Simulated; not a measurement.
HgPd: geometry relaxation

System: HgPd (P4/mmm, 2 atoms in the cell).
Method: DFT, PBE, plane waves, PAW, no spin polarisation.

The structure derives from an entry of the Crystallography Open Database. Figures and captions count atoms from 1; the log counts them from 0 in places.

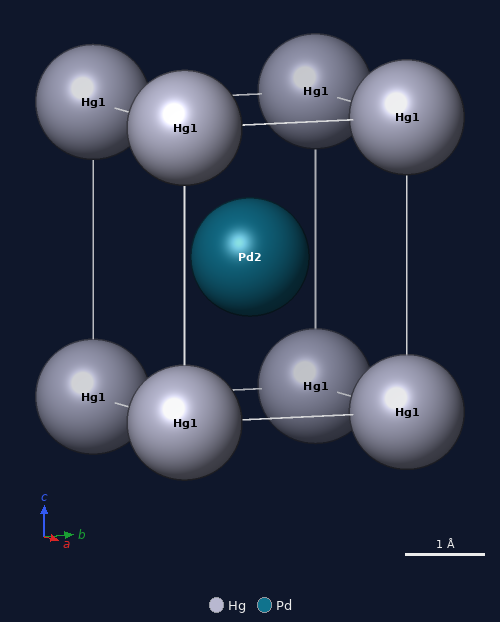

The starting structure (spheres-only view of the cell of the calculation, seen slightly off an axis; atoms are numbered from 1 in the order of the input).

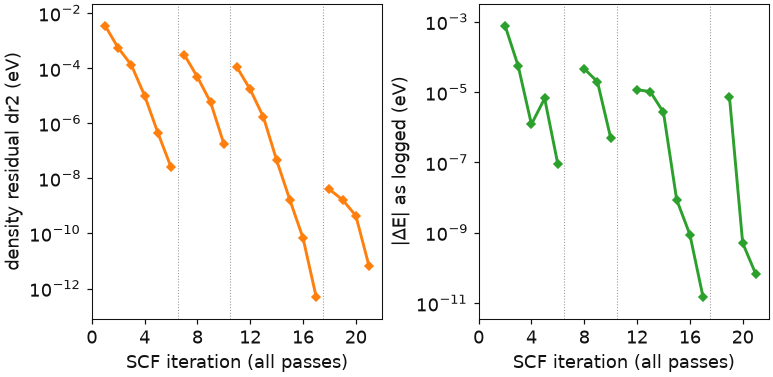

Convergence of the self-consistent field: density residual dr2 and size of the energy change against the SCF iteration. The dotted lines part the SCF passes of the relaxation: geometry steps, rejected trials and re-solves on a re-selected basis. The passes take 6, 4, 7 and 4 iterations.

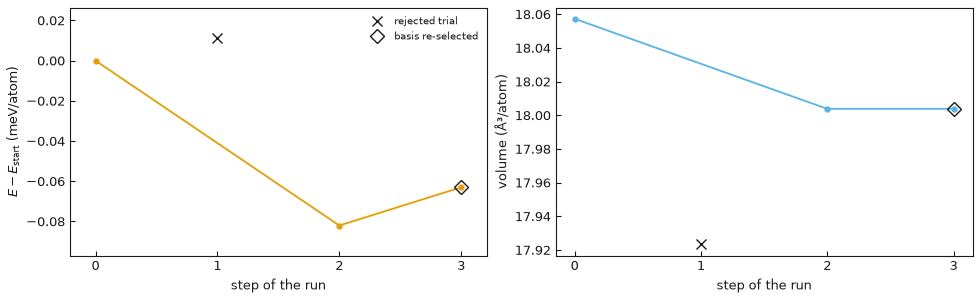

Progress of the relaxation, step by step (the first geometry is step 0 here and step 1 in the log). No atom moves by more than 0.005 Å relative to the cell. After 2 geometry steps the energy has fallen by 0.1 meV per atom. All forces vanish by symmetry, so only the cell relaxes. Pressure: −0.35 GPa at the start and −0.01 GPa at the end. The line search rejected the trial step at point 1 (counted from 0) and went back. A last SCF at the same geometry on a re-selected plane-wave basis shifts the energy by +0.0 meV per atom.

The input and output of the run follow.

**Input**
```yaml
crystal:
  lattice:
    - [3.0807411115, 0.0, 0.0]
    - [0.0, 3.0807411115, 0.0]
    - [0.0, 0.0, 3.8051656649]
  atoms:
    - { symbol: Hg, position: [0.0, 0.0, 0.0] }
    - { symbol: Pd, position: [0.5, 0.5, 0.5] }
basis:
  ecutwfc: 420
kpoints:
  mp_grid: { grid: [18, 18, 14] }
hamiltonian:
  xc: pbe
scf:
  occupations: { method: gaussian, width: 0.1 }
  mixing: { preconditioner: kerker_dos }
output:
  forces: true
  eigenvalues: true
  stress: true
relax:
  adjacent_minimum: "off"
  f_tol: 0.01
  max_steps: 80
  cell: { stress_tol: 0.05 }
```

Launched with:
```bash
dft run input.yaml --threads 1 --pin off --max-ram 2560MiB --backend cpu --events-out ev --progress --plain --runs-dir out
```

**Log**
```
Engine: dft, aarch64-unknown-linux-gnu
Pseudopotentials: kind: paw
Pseudopotential: Hg, paw, valence charge 20, recommended cutoff 420 eV (normal), Hg.paw
Pseudopotential: Pd, paw, valence charge 18, recommended cutoff 420 eV (normal), Pd.paw
Functional definition: PBE
  parameter kappa = 0.804
  parameter beta = 0.06672455060314922
  exchange = pbe_x(kappa = kappa, mu = beta*pi^2/3)
  correlation = pbe_c(beta = beta)
Crystal: 2 atoms, lattice volume = 36.115 Å³
Basis set: ecut = 420 eV, 717 PW (Γ), exchange–correlation on 48×48×54 points (8 copies of the dense FFT grid, shifted against one another)
Bands: 23, of which v1, the nominal top of the filled ones, is band 19 counted from 1 (18 counted from 0)
Symmetry: 16 space group operations
Space group: P4/mmm (ITA 123), of the structure as read, at distance tolerance 3.3e-5 Å
k-points: 440 of 4536
Non-local potential: Hg, projectors of the file, l = 0: 3, l = 1: 2, l = 2: 2, l = 3: 1
Non-local potential: Pd, projectors of the file, l = 0: 2, l = 1: 2, l = 2: 2, l = 3: 1
PAW form: soft (Blöchl's): semilocal exchange-correlation on the pseudo side does not see the compensation charge
PAW one-centre angular grid: Hg, 590 points (default); XC on 64 Gauss nodes
PAW one-centre angular grid: Pd, 590 points (default); XC on 64 Gauss nodes
Initial density: superposition of atomic densities (neutral atoms: chi_scale 0, normalization atom), corrected by the library's trained network
Initial wavefunctions: pseudopotential atomic-orbital guess
Functional: x = pbe(κ = 0.804, μ = 0.2195149727645171), c = pbe(β = 0.06672455060314922)
SCF iter   1: F=—  HF=-20786.656437 eV  |F-HF|=—  |Δ(HF+E_count)|=         —  Δρ=3.83e-3  dr2=3.58e-3  ethr=1.77e-3  ⟨swp⟩=5.0  Hψ=39734  notcnv=0
SCF iter   2: F=—  HF=-20786.657221 eV  |F-HF|=—  |Δ(HF+E_count)|=   7.84e-4  Δρ=1.86e-3  dr2=5.50e-4  ethr=9.42e-6  ⟨swp⟩=2.1  Hψ=18348  notcnv=0
SCF iter   3: F=—  HF=-20786.657167 eV  |F-HF|=—  |Δ(HF+E_count)|=   5.47e-5  Δρ=8.89e-4  dr2=1.31e-4  ethr=1.45e-6  ⟨swp⟩=2.0  Hψ=15155  notcnv=0
SCF iter   4: F=—  HF=-20786.657166 eV  |F-HF|=—  |Δ(HF+E_count)|=   1.21e-6  Δρ=2.58e-4  dr2=1.02e-5  ethr=3.45e-7  ⟨swp⟩=1.5  Hψ=10769  notcnv=0
SCF iter   5: F=—  HF=-20786.657159 eV  |F-HF|=—  |Δ(HF+E_count)|=   6.60e-6  Δρ=4.46e-5  dr2=4.60e-7  ethr=2.68e-8  ⟨swp⟩=2.5  Hψ=14880  notcnv=0
SCF iter   6: F=-20786.657159 eV  HF=-20786.657159 eV  |F-HF|=1.52e-8  |Δ(HF+E_count)|=   8.92e-8  Δρ=7.24e-6  dr2=2.57e-8  ethr=2.63e-10  ⟨swp⟩=5.2  Hψ=40365  notcnv=0
SCF 1 converged in 6 iterations: F = -20786.657159 eV  dr2 = 2.57e-8
  greatest PAW one-centre occupation: 1.000 electrons in one spin orbital (limit 2), on the Hg atom at site 0 (counted from 0), in its partial waves of l = 0
relax step   1: F+E_penalty+E_count = -20786.65715899 eV  Δ(F+E_penalty+E_count) = +0.000e0 eV  max|allowed force component| = 2.840e-29 eV/Å  Δτ_max = 0.0000 Å  P = -0.353 GPa  Ω = 36.115 Å³  (6 SCF iters, dr2 threshold 1.00e-7 eV, accepted)
Crystal: 2 atoms, lattice volume = 35.847 Å³
Basis set: ecut = 420 eV, 693 PW (Γ), exchange–correlation on 48×48×54 points (8 copies of the dense FFT grid, shifted against one another)
Initial density: handed on by an earlier stage of this run
Initial wavefunctions: those handed on with the density
iter 1 solved again at ethr=6.85e-7 eV; its pass at ethr=3.10e-3 eV (dr2=2.60e-4 eV) is discarded
SCF iter   1: F=—  HF=-20786.657202 eV  |F-HF|=—  |Δ(HF+E_count)|=         —  Δρ=7.68e-4  dr2=3.13e-4  ethr=6.85e-7  ⟨swp⟩=2.4  Hψ=47243  notcnv=0
SCF iter   2: F=—  HF=-20786.657156 eV  |F-HF|=—  |Δ(HF+E_count)|=   4.61e-5  Δρ=4.60e-4  dr2=4.84e-5  ethr=6.85e-7  ⟨swp⟩=2.0  Hψ=12429  notcnv=0
SCF iter   3: F=—  HF=-20786.657136 eV  |F-HF|=—  |Δ(HF+E_count)|=   1.97e-5  Δρ=1.57e-4  dr2=5.80e-6  ethr=1.27e-7  ⟨swp⟩=2.0  Hψ=15618  notcnv=0
SCF iter   4: F=-20786.657136 eV  HF=-20786.657136 eV  |F-HF|=1.83e-8  |Δ(HF+E_count)|=   5.00e-7  Δρ=2.92e-5  dr2=1.81e-7  ethr=5.26e-10  ⟨swp⟩=2.5  Hψ=38524  notcnv=0
SCF 2 converged in 4 iterations: F = -20786.657136 eV  dr2 = 1.81e-7
relax step   2: F+E_penalty+E_count = -20786.65713578 eV  Δ(F+E_penalty+E_count) = +2.321e-5 eV  max|allowed force component| = 3.944e-30 eV/Å  Δτ_max = 0.0000 Å  P = +0.505 GPa  Ω = 35.847 Å³  energy of the carried Pulay correction = +9.734e-5 eV  (4 SCF iters, dr2 threshold 2.00e-7 eV, rejected (line search))
Crystal: 2 atoms, lattice volume = 36.008 Å³
Basis set: ecut = 420 eV, 709 PW (Γ), exchange–correlation on 48×48×54 points (8 copies of the dense FFT grid, shifted against one another)
iter 1 solved again at ethr=2.20e-7 eV; its pass at ethr=3.10e-3 eV (dr2=8.36e-5 eV) is discarded
SCF iter   1: F=—  HF=-20786.657347 eV  |F-HF|=—  |Δ(HF+E_count)|=         —  Δρ=4.52e-4  dr2=1.08e-4  ethr=2.20e-7  ⟨swp⟩=2.3  Hψ=47260  notcnv=0
SCF iter   2: F=—  HF=-20786.657336 eV  |F-HF|=—  |Δ(HF+E_count)|=   1.17e-5  Δρ=2.65e-4  dr2=1.70e-5  ethr=2.20e-7  ⟨swp⟩=2.0  Hψ=12963  notcnv=0
SCF iter   3: F=—  HF=-20786.657325 eV  |F-HF|=—  |Δ(HF+E_count)|=   1.03e-5  Δρ=8.59e-5  dr2=1.69e-6  ethr=4.47e-8  ⟨swp⟩=2.0  Hψ=15383  notcnv=0
SCF iter   4: F=—  HF=-20786.657323 eV  |F-HF|=—  |Δ(HF+E_count)|=   2.65e-6  Δρ=1.49e-5  dr2=4.61e-8  ethr=4.45e-9  ⟨swp⟩=2.0  Hψ=17714  notcnv=0
SCF iter   5: F=—  HF=-20786.657323 eV  |F-HF|=—  |Δ(HF+E_count)|=   8.66e-9  Δρ=2.86e-6  dr2=1.67e-9  ethr=1.21e-10  ⟨swp⟩=2.4  Hψ=15768  notcnv=0
SCF iter   6: F=—  HF=-20786.657323 eV  |F-HF|=—  |Δ(HF+E_count)|=  8.84e-10  Δρ=4.61e-7  dr2=6.81e-11  ethr=4.38e-12  ⟨swp⟩=2.4  Hψ=15616  notcnv=0
SCF iter   7: F=-20786.657323 eV  HF=-20786.657323 eV  |F-HF|=3.64e-12  |Δ(HF+E_count)|=  1.46e-11  Δρ=4.23e-8  dr2=4.87e-13  ethr=1.00e-12  ⟨swp⟩=5.0  Hψ=41484  notcnv=0
SCF 3 converged in 7 iterations: F = -20786.657323 eV  dr2 = 4.87e-13
relax step   3: F+E_penalty+E_count = -20786.65732285 eV  Δ(F+E_penalty+E_count) = -1.639e-4 eV  max|allowed force component| = 1.175e-28 eV/Å  Δτ_max = 0.0000 Å  P = -0.015 GPa  Ω = 36.008 Å³  energy of the carried Pulay correction = +3.884e-5 eV  (7 SCF iters, accepted)
Initial wavefunctions: pseudopotential atomic-orbital guess (no wavefunctions were taken with the density)
iter 1 solved again at ethr=9.25e-9 eV; its pass at ethr=3.10e-3 eV (dr2=3.51e-6 eV) is discarded
SCF iter   1: F=—  HF=-20786.657292 eV  |F-HF|=—  |Δ(HF+E_count)|=         —  Δρ=7.62e-6  dr2=3.99e-9  ethr=9.25e-9  ⟨swp⟩=3.3  Hψ=66263  notcnv=0
SCF iter   2: F=—  HF=-20786.657285 eV  |F-HF|=—  |Δ(HF+E_count)|=   7.25e-6  Δρ=3.98e-6  dr2=1.66e-9  ethr=1.05e-11  ⟨swp⟩=2.1  Hψ=18403  notcnv=0
SCF iter   3: F=—  HF=-20786.657285 eV  |F-HF|=—  |Δ(HF+E_count)|=  5.06e-10  Δρ=1.68e-6  dr2=4.43e-10  ethr=4.36e-12  ⟨swp⟩=2.0  Hψ=12365  notcnv=0
SCF iter   4: F=-20786.657285 eV  HF=-20786.657285 eV  |F-HF|=1.46e-11  |Δ(HF+E_count)|=  6.55e-11  Δρ=3.00e-7  dr2=6.55e-12  ethr=1.00e-12  ⟨swp⟩=3.9  Hψ=47164  notcnv=0
SCF 4 converged in 4 iterations: F = -20786.657285 eV  dr2 = 6.55e-12
relax step   4: F+E_penalty+E_count = -20786.65728475 eV  Δ(F+E_penalty+E_count) = +3.810e-5 eV  max|allowed force component| = 1.199e-28 eV/Å  Δτ_max = 0.0000 Å  P = -0.014 GPa  Ω = 36.008 Å³  stress off target by 2.78e-2 GPa  SCF on the basis re-selected at this cell (its energy is not comparable with the rows above)  (4 SCF iters)
basis re-selected at this cell: Δ(F+E_penalty+E_count) = +3.810e-5 eV, ΔP = +0.001 GPa vs the last step (what re-selecting the basis moved, of the pressure what is left beyond the Pulay correction that the steps carried, after the strain that the cell walked since its last selection, with what the two solves' SCF thresholds leave and, on support functions, any second-order correction that the steps lacked; it is no measure of the basis error at this ecutwfc). This SCF's stress stands 2.78e-2 GPa from its target on what of the cell is left free (relax.cell.stress_tol is 5.00e-2 GPa) and its largest allowed force component is 1.20e-28 eV/Å (relax.f_tol is 1.00e-2 eV/Å): within both
SCF converged after 4 iterations
Free energy (F): -20786.657285 eV
Harris-Foulkes:  -20786.657285 eV  (|F-HF|=1.46e-11)
Internal energy: -20786.653955 eV  (E = F + TS)
E sigma→0 (E₀):  -20786.655620 eV
Entropy (-TS):   -0.003330 eV (-1.665 meV/atom)
Fermi energy:    18.268680 eV
--- Per-component energies (eV) ---
  E_band       = -489.464588
  E_kinetic    = 1117.913617
  E_local      = -4095.621290  (includes V_loc(G=0)·N_el)
  E_nonlocal   = 290.289912
  E_hartree    = 1721.328946
  E_xc         = -389.276988
  E_vxc        = -474.233969  (∫ρ·V_xc dr)
  E_paw        = -13694.806312  (= ΣΔE_a)
  E_vpaw       = -770.471832  (= ΣTr[D̂ρ^β])
  E_aug_tail   = 0.001179  (compensation charges beyond the density's cutoff)
  E_ewald      = -5736.483019
  E_smearing   = -0.003330  (= −TS)
  E_closure    = 0.000000  (closes the sum)
  Σ components = -20786.657285   (vs F -20786.657285, Δ=0.00e0)
--- Forces (eV/Å), atoms counted from 1 ---
  atom   1  Hg     0.00000000     0.00000000     0.00000000
  atom   2  Pd     0.00000000    -0.00000000    -0.00000000
  max |Σ_I F_I| component: 2.15e-28 eV/Å
--- Stress (GPa, compression-positive) ---
       -0.007473      -0.000000      -0.000000
       -0.000000      -0.007473      -0.000000
       -0.000000      -0.000000      -0.027783
  P = ⅓ Tr σ = -0.0142 GPa (-0.142 kbar)
--- Band table (eV; the first three rows and the last of 440) ---
  k-point 0: bands = ["-96.7890", "-65.7814", "-45.2285", "-45.2285", "-45.2179", "-31.5606", "-31.4947", "-31.4947", "9.0608", "10.0246", "10.3415", "11.4570", "11.4570", "11.8835", "15.1261", "15.6617", "16.8130", "16.8130", "16.9680", "20.8222", "25.9855", "26.2978", "26.2978"]
  k-point 1: bands = ["-96.7890", "-65.7814", "-45.2284", "-45.2284", "-45.2180", "-31.5608", "-31.4947", "-31.4947", "9.1120", "10.0328", "10.3755", "11.4612", "11.4612", "11.8869", "15.1088", "15.6391", "16.7727", "16.7727", "16.9611", "20.3773", "26.4271", "26.4271", "26.5369"]
  k-point 2: bands = ["-96.7890", "-65.7814", "-45.2284", "-45.2284", "-45.2182", "-31.5616", "-31.4947", "-31.4947", "9.2573", "10.0562", "10.4821", "11.4733", "11.4733", "11.8962", "15.0601", "15.5629", "16.6625", "16.6625", "16.9420", "19.4013", "26.8038", "26.8038", "27.8406"]
  k-point 439: bands = ["-96.7873", "-65.7738", "-45.2601", "-45.2601", "-45.2139", "-31.5545", "-31.5522", "-31.5522", "10.3030", "10.7250", "10.7250", "11.9527", "12.5427", "14.2780", "14.5408", "14.5408", "16.6766", "17.4854", "19.6550", "23.4700", "23.4700", "24.4805", "24.4805"]
--- Relaxed structure (3 steps of the walk, 2 accepted, 1 SCFs on fresh bases) ---
  F+E_penalty+E_count = -20786.65728475 eV   max|allowed force component| = 1.199e-28 eV/Å   (the final SCF, on the basis selected at the relaxed cell)
  cell:  # Å, volume = 36.0077 Å³
    - [3.078088776480679, 0.0, 0.0]
    - [0.0, 3.078088776480679, 0.0]
    - [0.0, 0.0, 3.800436968653123]
  atoms:
    - { symbol: Hg, position: [-3.3577473448262283e-37, -3.052497586205662e-38, 0.0] }
    - { symbol: Pd, position: [0.49999999999999994, 0.49999999999999994, 0.5] }
```

**Trajectory as extended XYZ (Å, eV, eV/Å), 4 frames, from step=1 to step=4**
```
2
Lattice="3.0807 0.0000 0.0000 0.0000 3.0807 0.0000 0.0000 0.0000 3.8052" Properties=species:S:1:pos:R:3:forces:R:3 step=1 energy=-20786.65716 pressure_GPa=-0.35
Hg    0.0000    0.0000    0.0000    0.0000   0.0000   0.0000
Pd    1.5404    1.5404    1.9026    0.0000   0.0000   0.0000
2
Lattice="3.0732 0.0000 0.0000 0.0000 3.0732 0.0000 0.0000 0.0000 3.7955" Properties=species:S:1:pos:R:3:forces:R:3 step=2 energy=-20786.65714 pressure_GPa=0.51 accepted=F
Hg    0.0000    0.0000    0.0000    0.0000   0.0000   0.0000
Pd    1.5366    1.5366    1.8977    0.0000   0.0000   0.0000
2
Lattice="3.0781 0.0000 0.0000 0.0000 3.0781 0.0000 0.0000 0.0000 3.8004" Properties=species:S:1:pos:R:3:forces:R:3 step=3 energy=-20786.65732 pressure_GPa=-0.02
Hg    0.0000    0.0000    0.0000    0.0000   0.0000   0.0000
Pd    1.5390    1.5390    1.9002    0.0000   0.0000   0.0000
2
Lattice="3.0781 0.0000 0.0000 0.0000 3.0781 0.0000 0.0000 0.0000 3.8004" Properties=species:S:1:pos:R:3:forces:R:3 step=4 energy=-20786.65729 pressure_GPa=-0.01
Hg    0.0000    0.0000    0.0000    0.0000   0.0000   0.0000
Pd    1.5390    1.5390    1.9002    0.0000   0.0000   0.0000
```

**Summary**

- outcome: converged
- space group (tolerance 0.01 Å): P4/mmm (123)
- electrons treated: 38
- free energy: −20786.6573 eV
- Fermi energy: 18.269 eV
- gap on the k-point mesh: none (metallic)
- pressure: −0.01 GPa
- final volume: 36.01 Å³
- largest force (length of the vector) at the end: under 0.001 eV/Å
- final cell: a = 3.078 Å, b = 3.078 Å, c = 3.800 Å, α = 90.00°, β = 90.00°, γ = 90.00°
- hardware: 1 thread of Arm Neoverse V1, 112 GiB of memory available, shared host
- wall time: 80 s
- peak memory: 0.56 GiB

**Remarks**

Settings noted for this run: scf.mixing.preconditioner set to kerker_dos. Spin–orbit coupling is left out, which matters for Hg.
